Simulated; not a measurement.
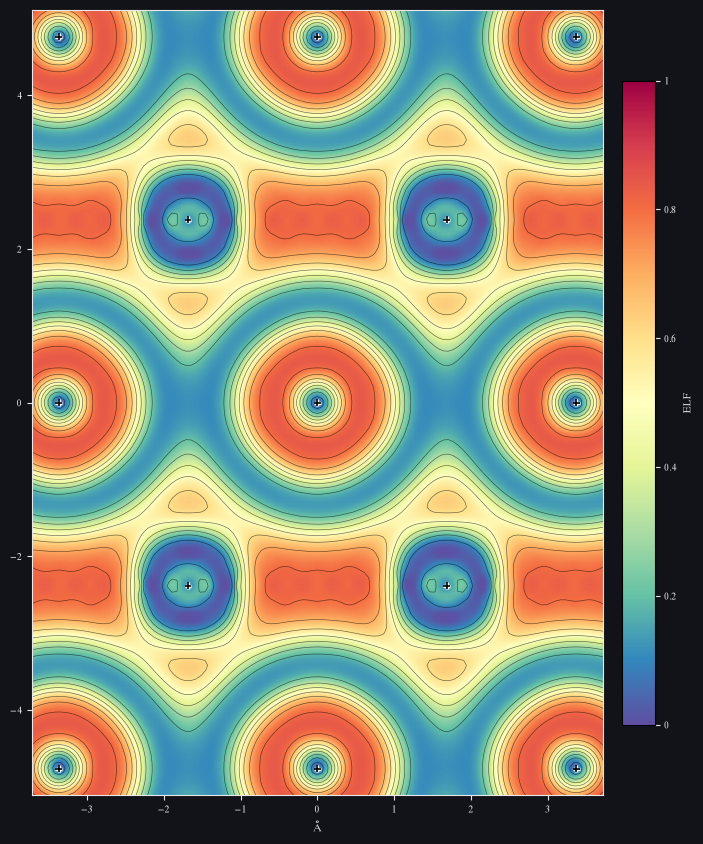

The ELF on a plane through atoms (crosses mark nuclei in the plane).

Computed with an electronic-structure code, DFT, r2SCAN, PAW with the program's default frozen-core files, scalar-relativistic.

Candidates:
A. FeNi, a = 2.52 Å, b = 2.52 Å, c = 12.39 Å, α = 90.00°, β = 90.00°, γ = 120.00°. Space group R-3m; a cell that goes back to a database of computed crystals (as listed there, or changed since), not necessarily the ambient phase; computed pressure about −10 GPa in this cell; the program warned that a starting moment wasn't kept; spin-polarised.
B. GdAl, a = 3.37 Å, b = 3.37 Å, c = 3.37 Å, α = 90.00°, β = 90.00°, γ = 90.00°. Space group Pm-3m; a cell that goes back to a database of computed crystals (as listed there, or changed since), not necessarily the ambient phase; computed pressure about 21 GPa in this cell; spin-polarised.

> Which candidate gave the map?

Candidate B: GdAl on the (11̄0) plane of the conventional cell, which holds Gd and Al. Gd–Al (2.92 Å): the ELF peaks at about 0.55 in the valence shell of Al, 1.0 Å from its nucleus, and drops to about 0.10 between the two atoms (no localised pair shows between them).

Run times: of two timed runs behind this (inputs of 2 atoms), the shorter took 13 s of wall time and the longer 2 min, on one thread of Arm Neoverse V1 or Arm Neoverse V2. Launch command: `dft run input.yaml --threads 1 --pin off --max-ram 3072MiB --backend cpu --events-out ev --progress --plain --runs-dir out`. The hosts were shared, so the times are rough. The program was a development build.
